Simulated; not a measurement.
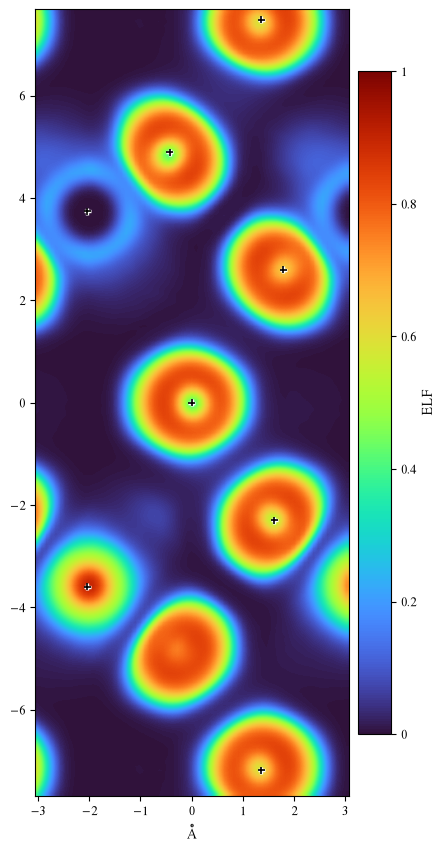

The electron localisation function on a plane through atoms (crosses mark nuclei in the plane).

These are results of DFT, PAW plane waves, PBEsol, not measurements.

Candidates:
A. CdSnF$_{6}$, a = 5.43 Å, b = 5.43 Å, c = 14.67 Å, α = 90.00°, β = 90.00°, γ = 120.00°. Space group R-3.
B. TaSe$_{2}$, a = 3.42 Å, b = 3.42 Å, c = 14.29 Å, α = 90.00°, β = 90.00°, γ = 120.00°. Space group P6₃/mmc; built by placing these elements on a known structure type.
C. ZrS$_{2}$, a = 3.63 Å, b = 3.63 Å, c = 5.87 Å, α = 90.00°, β = 90.00°, γ = 120.00°. Space group P-3m1.

**Which candidate gave the map?**

Candidate A: CdSnF$_{6}$ on the (100) plane of the conventional cell, which holds F, Cd and Sn. Sn–F (1.98 Å): the ELF peaks at about 0.75 in the valence shell of F, 0.6 Å from its nucleus, and is about 0.20 at the midpoint (no shared electron pair shows on this line).

Timing: 3 timed runs behind this (inputs of 3 to 8 atoms) needed 21 s to 3.4 min of wall time each, on 2 threads of Arm Neoverse V1 or Arm Neoverse V2. The hosts were shared, and the program was a development build.
